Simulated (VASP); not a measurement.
## Energy of TaRu along an even scaling of the cell

System: TaRu (2 atoms in the cell).
Method: Kohn-Sham DFT of a periodic cell, PBE, VASP PAW PBE potentials, recommended, no spin polarisation (VASP 6.6.1).

The 7 runs differ only in the geometry, by an even scaling of the cell at fixed fractional positions. The structure derives from an entry of the Crystallography Open Database.

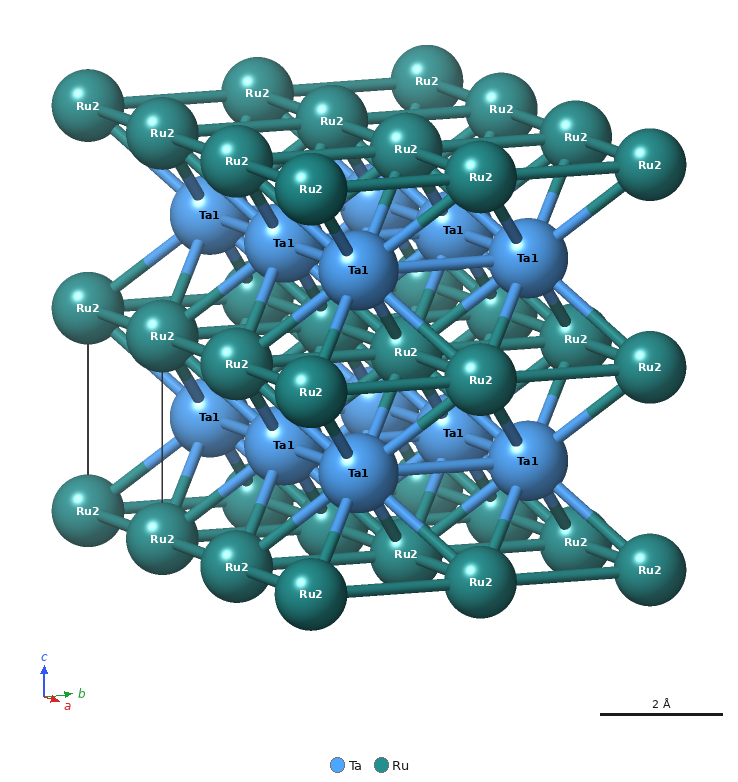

Figure 1. The structure of run 4 (ball-and-stick view of the cell of the calculation, repeated 3 × 2 × 2, seen slightly off an axis; atoms are numbered from 1 in the order of the input).

**INCAR of run 4**
```
PREC = Accurate
ENCUT = 520
EDIFF = 1E-7
ISMEAR = -1
SIGMA = 0.05
LREAL = F
LASPH = T
NELM = 100
ALGO = Normal
ISIF = 2
LWAVE = F
LCHARG = T
GGA = PE
LELF = T
LVHAR = T
NBANDS = 20
```

**KPOINTS of run 4**
```
regular mesh
0
Gamma
  9 9 8
```

**POSCAR of run 4**
```
TaRu
1.0
    3.0530000000      0.0000000000      0.0000000000
    0.0000000000      3.0530000000      0.0000000000
    0.0000000000      0.0000000000      3.3890000000
Ta Ru
1 1
Direct
    0.5000000000      0.5000000000      0.5000000000
    0.0000000000      0.0000000000      0.0000000000
```

Command:
```bash
cat potpaw_PBE.64/Ta_pv/POTCAR potpaw_PBE.64/Ru_pv/POTCAR > POTCAR
mpirun -np 1 vasp_std > vasp.out
```

Run 5 has the same physical settings and fractional positions; its lattice vectors (Å) are:
```
   3.073219    0.000000    0.000000
   0.000000    3.073219    0.000000
   0.000000    0.000000    3.411444
```

**Results, with one run withheld**

| run | volume per atom (Å³) | free energy per atom, from the lowest run given (meV) | pressure (GPa) |
| --- | --- | --- | --- |
| 1 | 14.846 | 73.55 | 22.32 |
| 2 | 15.162 | 36.40 | 15.33 |
| 3 | 15.478 | 12.31 | 9.04 |
| 4 | 15.794 | 0.00 | 3.38 |
| 5 | 16.110 | ? | ? |
| 6 | 16.426 | 6.08 | −6.30 |
| 7 | 16.742 | 22.47 | −10.43 |

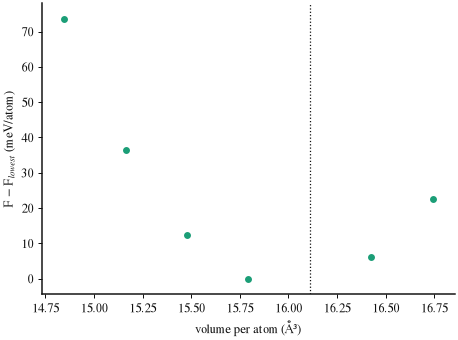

Figure 2. Free energy per atom of the runs given; the dotted line marks run 5.

Estimate the energy of run 5 from the others.

A cubic polynomial in V^(−2/3) (the Birch–Murnaghan form), fitted to the 6 runs given, misses them by at most 0.01 meV per atom. With x = V^(−2/3) − 0.15937 Å⁻², it reads F = 1.9602 + 4410.7 x + 1.1543e+06 x² + 1.1171e+06 x³ (meV per atom). At run 5 it gives −1.73 meV per atom, and the run itself gives −1.73. The slope of the fit gives a pressure −dF/dV of −1.63 GPa there, and the run prints −1.71 GPa. The two needn't agree exactly: the fit is approximate, and the printed stress carries an error of its own. The fit has its minimum at 16.005 Å³ per atom, where V d²F/dV² gives 253 GPa. Cell shape and fractional positions are held, so this is the stiffness under even scaling; the relaxed bulk modulus wasn't computed.

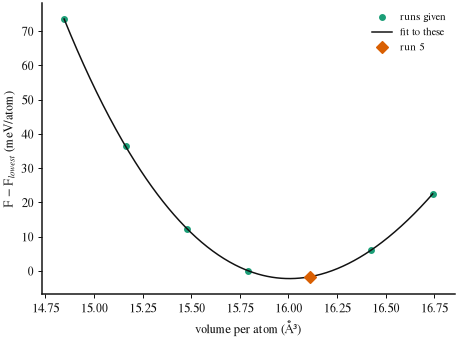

Figure 3. The fit and the withheld run.

**OSZICAR and lines of OUTCAR (run 5)**
```
N       E                     dE             d eps       ncg     rms          rms(c)
DAV:   1     0.228633697125E+03    0.22863E+03   -0.14199E+04  3000   0.128E+03
DAV:   2    -0.173416829107E+02   -0.24598E+03   -0.24073E+03  3288   0.396E+02
DAV:   3    -0.228013361812E+02   -0.54597E+01   -0.54138E+01  3476   0.607E+01
DAV:   4    -0.228406641706E+02   -0.39328E-01   -0.39246E-01  3540   0.525E+00
DAV:   5    -0.228413457209E+02   -0.68155E-03   -0.68139E-03  3652   0.603E-01    0.170E+01
DAV:   6    -0.218778019717E+02    0.96354E+00   -0.13591E+00  3428   0.107E+01    0.701E+00
DAV:   7    -0.217140362841E+02    0.16377E+00   -0.91392E-01  3388   0.608E+00    0.203E+00
DAV:   8    -0.216623502041E+02    0.51686E-01   -0.32049E-01  3408   0.317E+00    0.691E-01
DAV:   9    -0.216590014124E+02    0.33488E-02   -0.85220E-03  3500   0.754E-01    0.199E-01
DAV:  10    -0.216589964153E+02    0.49971E-05   -0.28210E-04  3928   0.152E-01    0.525E-02
DAV:  11    -0.216589862059E+02    0.10209E-04   -0.14449E-05  3552   0.300E-02    0.131E-02
DAV:  12    -0.216589861899E+02    0.15972E-07   -0.46420E-06  3512   0.123E-02    0.223E-03
DAV:  13    -0.216589856128E+02    0.57716E-06   -0.18097E-07  3076   0.331E-03    0.363E-04
DAV:  14    -0.216589855932E+02    0.19583E-07   -0.68030E-09  2076   0.674E-04
   1 F= -.21658986E+02 E0= -.21648344E+02  d E =-.212837E-01
[... from OUTCAR:]
  free energy    TOTEN  =       -21.65898559 eV
  energy without entropy =      -21.63770189  energy(sigma->0) =      -21.64834374
 E-fermi :   9.1423     XC(G=0): -13.1588     alpha+bet :-15.8705
  free  energy   TOTEN  =       -21.6589855932 eV
  energy  without entropy=      -21.6377018854  energy(sigma->0) =      -21.64834374
```

Notes: Spin–orbit coupling is left out, which matters for Ta.

Wall-clock times with 2 atoms in the input: PBE equation of state (6 runs), 21 to 30 s each; PBE single point, 34 s. They ran on one MPI rank of Intel Xeon Platinum 8488C (Sapphire Rapids). The times give a sense of scale, and aren't a controlled comparison. The hosts were shared with other jobs.
